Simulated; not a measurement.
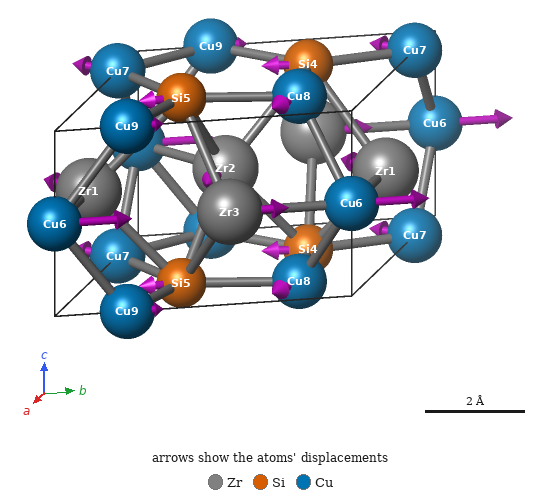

Normal modes of a crystal of Zr₃Cu₄Si₂, space group P-62m (No. 189), at the zone centre. The optical levels lie at 126, 145 (×2), 151 (×2), 156 (×2), 159, 161, 180 (×2), 187 (×2), 203, 229, 234 (×2), 239, 333 (×2), 344 (×2), 351, 390 cm⁻¹. One mode is drawn. The purple arrows give the relative displacements of the atoms. Style: ball-and-stick. Shown: the cell of the calculation, slightly off an axis.

Theory: DFT LDA, scalar-relativistic, plane waves, PAW. Set-up: plane-wave cutoff 420 eV; k-point mesh 9 × 9 × 10; occupations fermi dirac; smearing width 0.15 eV; no spin polarisation.

The frequencies depend somewhat on the k-mesh and the smearing.

To which level does it belong?

The level at 145 cm⁻¹. This is the E′ mode (doubly degenerate; one member of the set is drawn), optical level 2 of 16, counted from below, infrared- and Raman-active by symmetry. It mainly bends the Si–Zr, Cu–Zr, Cu–Si, Cu–Cu bonds; the kinetic energy is shared as Zr 47 %, Cu 47 %, Si 6 %. In this calculation the crystal has no gap, so free carriers would screen its infrared response.

Time and hardware: the LDA phonon run behind this took 13 min on 4 threads (processor not recorded). The program was a development build.
